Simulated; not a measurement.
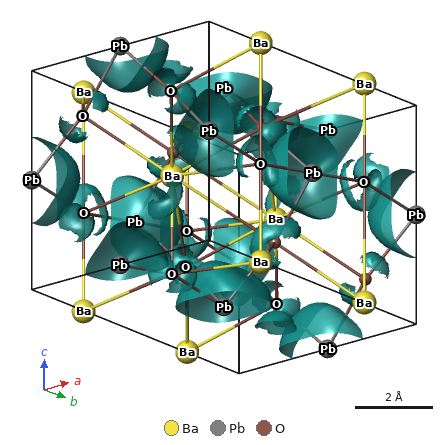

BaPbO₃. Where the extra electron sits when 1 electron is added to the 10-atom cell of the calculation (uniform compensating background, atoms fixed); the change of density for each carrier, counted positive where the carrier is: teal surfaces at +0.015, none at −0.015 1/Å³, in the conventional cell seen at an oblique angle (the regions close to the nuclei are left out). Cores are masked to 1.0 Å (Ba), 0.9 Å (Pb) and 0.6 Å (O).

Space group Imma; the calculation finds a residual pressure of about 7 GPa at this fixed cell.

Method: DFT PBE, scalar-relativistic, plane waves, PAW.

In a PAW calculation such maps are meaningful between the atoms, not at the nuclei.

> Where does the doped charge go?

Summed over atomic cells sized by the Bader volumes, the added electron divides as O about 55 %, Pb about 25 % and Ba about 20 %; the most favoured element is Pb, which fills 15 % of the volume.
- Over the whole cell, outside the cores, it is densest at the edge of the masked cores of Pb and O.
- The counter-flow of charge adds up to under 0.1 e for each carrier.
- These are shares of the net change, screening included; the states that take the carrier can be more concentrated.
- This is very heavy doping, far beyond the dilute limit.

Run times: 2.5 min (electron) and 2.2 min (base cell), on 2 threads of Intel(R) Xeon(R) Processor @ 2.50GHz (Skylake/Cascade Lake), with other jobs on the host.
